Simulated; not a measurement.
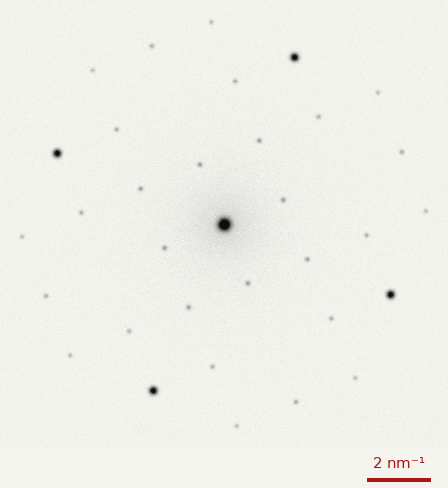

Kinematic zone-axis pattern, calculated for 200 keV electrons with B = 0.8 Å².

It belongs to Co9S8, space group Fm-3m (No. 225), a = 9.79 Å. Structure: the end point of a relaxation with the program, DFT PBE, scalar-relativistic, plane waves, PAW.

> Which low-index zone axis gives this pattern?

The spots form a square net with both shortest vectors at d = 4.90 Å, 90.0° apart. They index as 2 0 0 (weak) and 0 2 0 (weak), so the zone axis is [001] (or an equivalent direction of <001>).

The PBE cell relaxation behind this (17 atoms in its input) took 5 min (wall time) on one thread of Arm Neoverse V1, with a peak memory of 0.9 GiB. The host was shared, so the time is rough. The program was a development build.
